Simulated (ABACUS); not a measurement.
# A series of single points on WB2

System: WB2 (P6/mmm, 3 atoms in the cell).
Method: Kohn-Sham DFT of a periodic cell, PBE, PseudoDojo NC SR 0.4.1 PBE standard, no spin polarisation (ABACUS 3.10.1).

The 7 runs differ only in the geometry, by an even scaling of the cell at fixed fractional positions. The structure derives from an entry of the Crystallography Open Database.

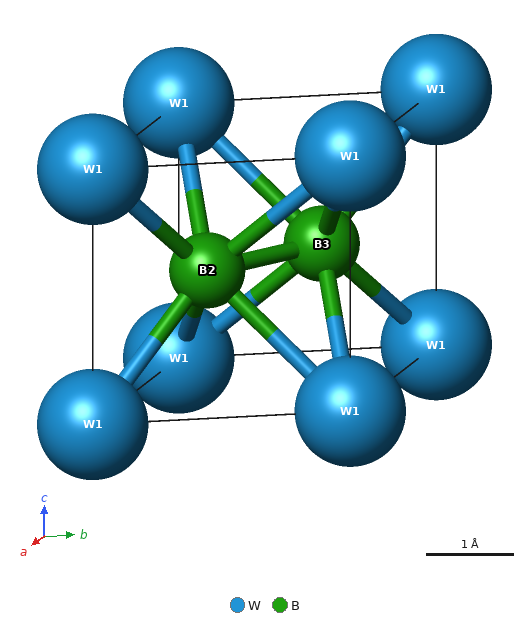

Figure 1. The structure of run 4 (ball-and-stick view of the cell of the calculation, seen slightly off an axis; atoms are numbered from 1 in the order of the input).

### Input of run 4
```
INPUT_PARAMETERS
suffix              B2W
calculation         scf
basis_type          lcao
pseudo_dir          ./
orbital_dir         ./
symmetry            1
dft_functional      pbe
ecutwfc             100
pseudo_rcut         10
nspin               1
nbands              14
ks_solver           genelpa
smearing_method     fd
smearing_sigma      0.00367493
scf_thr             1e-07
scf_nmax            100
mixing_type         broyden
mixing_beta         0.7
cal_force           1
cal_stress          1
out_mul             1
```

### File STRU of run 4
```
ATOMIC_SPECIES
W 183.8400 W.upf
B 10.8100 B.upf

NUMERICAL_ORBITAL
W_confined-atom_7au_3s2p2d1f.orb
B_confined-atom_7au_2s2p1d.orb

LATTICE_CONSTANT
1.8897261246

LATTICE_VECTORS
3.0200000000 0.0000000000 0.0000000000
-1.5100000000 2.6153967194 0.0000000000
0.0000000000 0.0000000000 3.0500000000

ATOMIC_POSITIONS
Direct

W
0.0
1
0.0000000000 0.0000000000 0.0000000000 1 1 1

B
0.0
2
0.6666666667 0.3333333333 0.5000000000 1 1 1
0.3333333333 0.6666666667 0.5000000000 1 1 1
```

### File KPT of run 4
```
K_POINTS
0
Gamma
10 10 9 0 0 0
```

Command:
```bash
OMP_NUM_THREADS=1 mpirun -np 4 abacus > log
```

Run 5 differs from it as follows:
```diff
-3.0200000000 0.0000000000 0.0000000000
--1.5100000000 2.6153967194 0.0000000000
-0.0000000000 0.0000000000 3.0500000000
+3.0400005829 0.0000000000 0.0000000000
+-1.5200002914 2.6327177323 0.0000000000
+0.0000000000 0.0000000000 3.0701992642
```

### Results, with one run withheld

| run | volume per atom (Å³) | free energy per atom, from the lowest run given (meV) | pressure (GPa) |
| --- | --- | --- | --- |
| 1 | 7.548 | 250.19 | 73.66 |
| 2 | 7.709 | 182.57 | 61.45 |
| 3 | 7.870 | 126.63 | 50.34 |
| 4 | 8.030 | 81.30 | 40.25 |
| 5 | 8.191 | ? | ? |
| 6 | 8.351 | 18.80 | 22.64 |
| 7 | 8.512 | 0.00 | 14.99 |

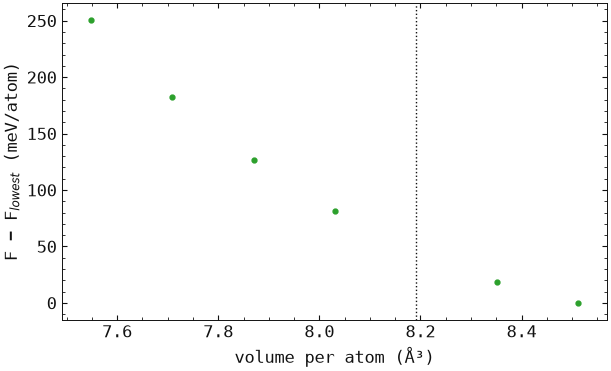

Figure 2. Free energy per atom of the runs given; the dotted line marks run 5.

What should run 5 give?

A cubic polynomial in V^(−2/3) (the Birch–Murnaghan form), fitted to the 6 runs given, misses them by at most 0.07 meV per atom. With x = V^(−2/3) − 0.25018 Å⁻², it reads F = 91.361 + 12762 x + 3.7486e+05 x² − 3.3427e+05 x³ (meV per atom). At run 5 it gives 45.54 meV per atom, and the run itself gives 45.64. The slope of the fit gives a pressure −dF/dV of 31.08 GPa there, and the run prints 31.04 GPa. The fit has no minimum inside this range.

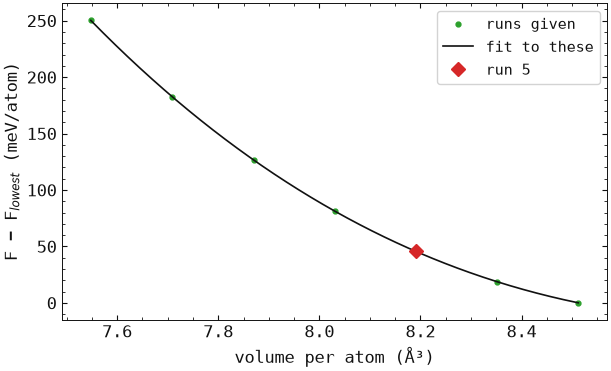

Figure 3. The fit and the withheld run.

### Some lines of the output (run 5)
```
[...]
                             Volume (A^3) = 24.5722
 E_Fermi        1.6782266443         22.8334448973
 E_Fermi        1.6132075471         21.9488146972
 E_Fermi        1.6461154577         22.3965497908
 E_Fermi        1.6453357278         22.3859410215
 E_Fermi        1.6456564498         22.3903046676
 E_Fermi        1.6456574929         22.3903188599
 E_Fermi        1.6456569706         22.3903117540
 E_KS(sigma->0) -163.4520635362      -2223.8794139506
 E_Fermi        1.6456568695         22.3903103778
 final etot is -2223.8842212 eV
 EFERMI = 22.390310378 eV
 TOTAL-PRESSURE: 310.410310 KBAR
 !FINAL_ETOT_IS -2223.8842212166400714 eV
```

Notes: Points of doubt noted for this run: home made orbitals. Spin–orbit coupling is left out, which matters for W.

Wall time of the runs with 3 atoms in the input: PBE equation of state (6 runs), 7.9 to 9.9 s each; PBE single point, 9.7 s. They ran on 4 MPI ranks of AMD EPYC 7B13 (Zen 3). This isn't a like-for-like benchmark. The hosts were shared, so the times are rough.
